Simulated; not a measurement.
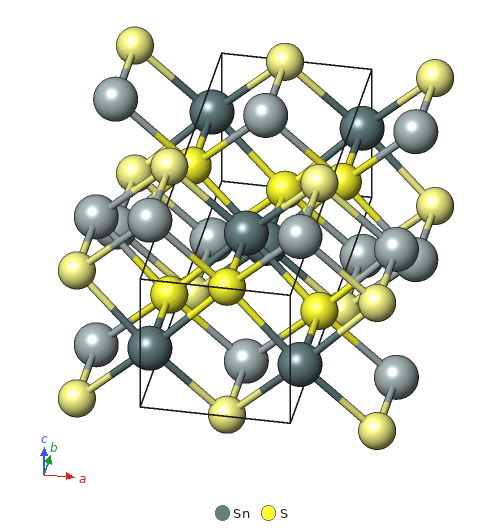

Ball-and-stick representation of a periodic structure, projected from a general direction. The wireframe shows the conventional unit cell. Bonded atoms from the next cells complete the picture, in fainter colours. Cell: a = 3.959 Å, b = 10.872 Å, c = 3.958 Å, α = 90.00°, β = 90.00°, γ = 90.00°.

- This is SnS.
- The atoms follow space group Cmcm (No. 63); the Bravais lattice is base-centred orthorhombic.
- The cell has 8 atoms, namely 4 Sn, 4 S.
- The Sn atoms are each bonded to five S in a distorted square pyramidal arrangement at about 2.6 to 2.8 Å. S bonds to five Sn in a distorted square pyramidal arrangement at about 2.6 to 2.8 Å.
- The contacts within bonding distance build SnS layers parallel to (010).

It goes back to a structure listed in the Materials Project. It was relaxed with DFT PBE, scalar-relativistic, plane waves, PAW under a constraint or pressure on the cell, so some stress remains.

At this level of theory the cell isn't at rest (compressed, at 8 GPa), so its distances can differ from those at equilibrium, the more so the softer the solid.

The run behind this (4 atoms in its input) took 2 min (wall time) on one thread of Intel Xeon at 2.7 GHz, with a peak memory of 0.62 GiB. Launch command: `dft run input.yaml --threads 1 --pin off --max-ram 2560MiB --backend cpu --events-out ev --progress --plain --runs-dir out`. The host was shared with other jobs. The program was a development build.
